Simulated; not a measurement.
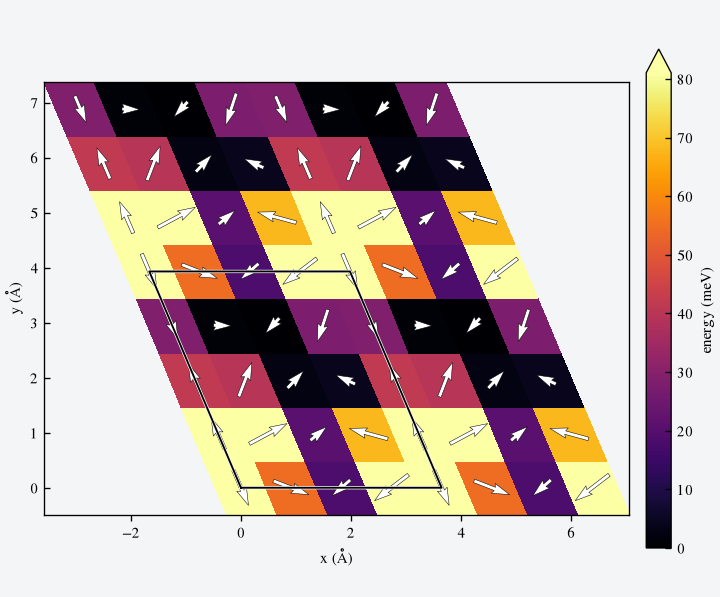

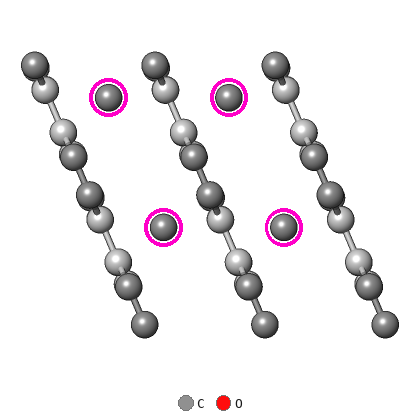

Energy landscape of CO on a C(110) slab cut from the R-3m phase, its upper half relaxed before the scan (10 atoms of substrate and one adsorbate in a 1 × 1 cell). CO (O end down) is moved over the surface cell at a fixed height above a rigid substrate; the origin of the map has the adsorbate above C9; the height is held at 2.70 Å. Places are given modulo a cell vector. The map is drawn in real space over the plane of the surface. The grid has 4 × 4 points. All energies are given in meV relative to the lowest grid point. With one adsorbate in each 1 × 1 cell, its nearest image is 3.6 Å away, so neighbouring adsorbates interact. At a fixed height the lowest place need not be the adsorption site. Theory: DFT PBE+D3(BJ), scalar-relativistic, plane waves, PAW. Settings: cutoff 420 eV, k-mesh 8×7×1, gaussian smearing 0.05 eV, no spin polarisation.

The picture shows one coloured cell a grid point, arrows along the force (downhill), their lengths compressed, the outline of one cell of the 2 × 2 shown, one colour for all values above the top of the scale. The second picture is the structure at the lowest point; rings mark the moved atoms.

Question: Summarise what can be read from the map.

Answer: The lowest grid point is at (2/4, 3/4) of the cell vectors. The highest grid point, (0/4, 1/4) of the cell vectors, lies 160 meV above the lowest.

Each point was launched as `dft run input.yaml --threads 1 --pin off --max-ram 3072MiB --backend cpu --events-out ev --progress --plain --runs-dir out`. Time for the 16 points that were run: 10 min on 1 thread of Arm Neoverse V2 (shared host).

PAW datasets: the set soft_1.
